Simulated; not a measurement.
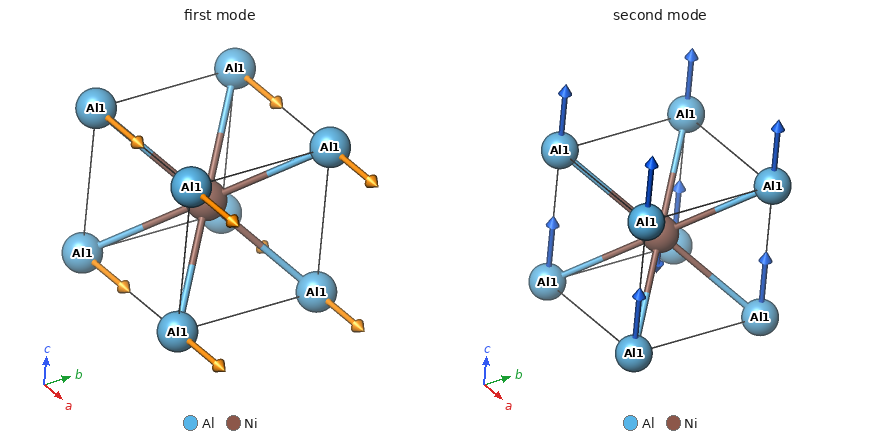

The system is AlNi (P4/mmm, No. 123; 2 atoms in the cell); the picture shows the reference structure; its two panels give the patterns of the first and the second mode as arrows. The energy is mapped over two normal modes frozen in (zone-centre modes of the 2-atom cell of this scan). First axis: amplitude of mode 4 (302 cm⁻¹), largest displacement. Second axis: amplitude of mode 6 (302 cm⁻¹), largest displacement. Nothing is relaxed (the cell and all other modes fixed). Grid: 11 × 11 points; 36 points were computed and 85 follow by symmetry. Points are written as (first, second). Energies: meV per cell, counted from the lowest grid point. The runs have no spin polarisation; a magnetic state may lie lower. Level of theory: DFT PBEsol, scalar-relativistic, plane waves, PAW. Settings: cutoff 520 eV, k-mesh 16×16×16, gaussian smearing 0.15 eV, no spin polarisation.

Its coordinates:

```xyz
2
Lattice="2.0212 -2.0211 0.0000 2.0212 2.0211 0.0000 0.0000 0.0000 2.8689" Properties=species:S:1:pos:R:3 pbc="T T T"
Al    0.0000    0.0000    0.0000
Ni    2.0212    0.0000    1.4344
```

Range: amplitude of mode 4 (302 cm⁻¹), largest displacement from −0.095 to 0.095 Å; amplitude of mode 6 (302 cm⁻¹), largest displacement from −0.095 to 0.095 Å.

Q: Predict the map.

A: The lowest grid point is at (0.000 Å, 0.000 Å). It is the only kind of minimum in the scanned range. The highest grid point, (−0.095 Å, −0.095 Å), lies 123 meV above the lowest.

| second ↓, first → | −0.095 | −0.076 | −0.057 | −0.038 | −0.019 | 0.000 | 0.019 | 0.038 | 0.057 | 0.076 | 0.095 |
| --- | --- | --- | --- | --- | --- | --- | --- | --- | --- | --- | --- |
| 0.095 | 123 | 100 | 83 | 70 | 62 | 60 | 62 | 70 | 83 | 100 | 123 |
| 0.076 | 100 | 78 | 61 | 48 | 41 | 38 | 41 | 48 | 61 | 78 | 100 |
| 0.057 | 83 | 61 | 43 | 31 | 24 | 22 | 24 | 31 | 43 | 61 | 83 |
| 0.038 | 70 | 48 | 31 | 19 | 12 | 10 | 12 | 19 | 31 | 48 | 70 |
| 0.019 | 62 | 41 | 24 | 12 | 5 | 2 | 5 | 12 | 24 | 41 | 62 |
| 0.000 | 60 | 38 | 21 | 10 | 2 | 0 | 2 | 10 | 21 | 38 | 60 |
| −0.019 | 62 | 41 | 24 | 12 | 5 | 2 | 5 | 12 | 24 | 41 | 62 |
| −0.038 | 70 | 48 | 31 | 19 | 12 | 10 | 12 | 19 | 31 | 48 | 70 |
| −0.057 | 83 | 61 | 43 | 31 | 24 | 22 | 24 | 31 | 43 | 61 | 83 |
| −0.076 | 100 | 78 | 61 | 48 | 41 | 38 | 41 | 48 | 61 | 78 | 100 |
| −0.095 | 123 | 100 | 83 | 70 | 62 | 60 | 62 | 70 | 83 | 100 | 123 |

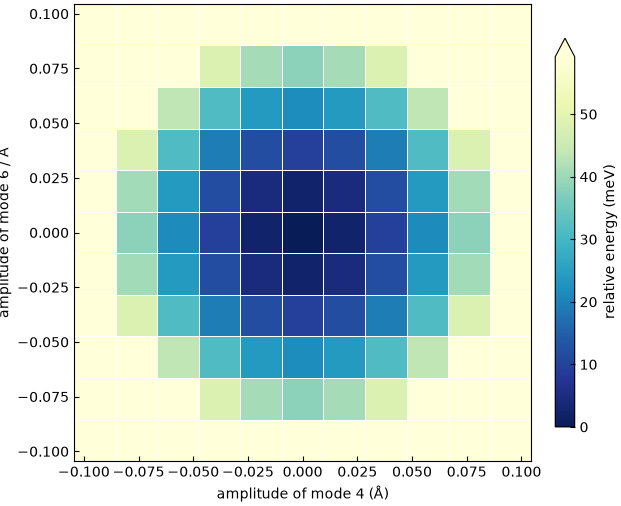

The picture shows one coloured cell a grid point, one colour for all values above the top of the scale.

Time for the 36 points that were run: 6.3 min on 4 threads of Intel(R) Xeon(R) 6975P-C (Granite Rapids), with other jobs on the host.

PAW datasets: the set soft_1.
